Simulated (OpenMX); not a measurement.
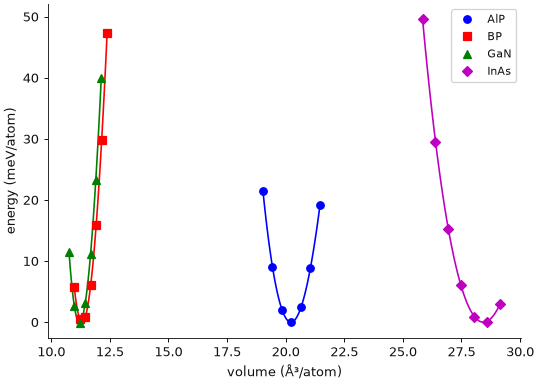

The plot gives the computed energy against volume, with one curve for each compound, for AlP, BP, GaN and InAs (all in space group F-43m (No. 216)).

How it was computed, with OpenMX 3.8.5: DFT in numerical atomic orbitals with pseudopotentials, no spin polarisation; energies at scaled volumes of the given cell, shape and fractions fixed, counted from the fit's minimum, third-order Birch-Murnaghan fit. Level: LDA.

occupations Fermi–Dirac; smearing width 0.05 eV; potentials OpenMX 2013 LDA set.

Settings that differ: AlP: k mesh 9×9×9; BP: k mesh 11×11×11; GaN: k mesh 11×11×11; InAs: k mesh 9×9×9.

Tabulate the plotted points.

AlP:
| volume (Å³/atom) | energy (meV/atom) |
| --- | --- |
| 19.03 | 21.40 |
| 19.44 | 9.02 |
| 19.84 | 2.07 |
| 20.25 | 0.01 |
| 20.65 | 2.42 |
| 21.06 | 8.91 |
| 21.46 | 19.13 |

BP:
| volume (Å³/atom) | energy (meV/atom) |
| --- | --- |
| 10.98 | 5.70 |
| 11.21 | 0.50 |
| 11.45 | 0.83 |
| 11.68 | 6.12 |
| 11.92 | 15.93 |
| 12.15 | 29.82 |
| 12.38 | 47.41 |

GaN:
| volume (Å³/atom) | energy (meV/atom) |
| --- | --- |
| 10.76 | 11.50 |
| 10.99 | 2.58 |
| 11.21 | −0.10 |
| 11.44 | 3.17 |
| 11.67 | 11.11 |
| 11.90 | 23.32 |
| 12.13 | 39.92 |

InAs:
| volume (Å³/atom) | energy (meV/atom) |
| --- | --- |
| 25.84 | 49.65 |
| 26.39 | 29.43 |
| 26.94 | 15.25 |
| 27.49 | 6.16 |
| 28.04 | 0.88 |
| 28.59 | 0.01 |
| 29.14 | 3.00 |

Caveats: few d functions beyond semicore (GaN, InAs).

Time and hardware: 28 of the runs behind this (LDA single point; inputs of 2 atoms) needed 57 s to 4 min of wall time each (median 88 s), on one thread of various Arm Neoverse and Intel Xeon processors. Launch command of the longest: `openmx GaN.dat -nt 1 > GaN.std`. The hosts were shared with other jobs, which can slow a run.
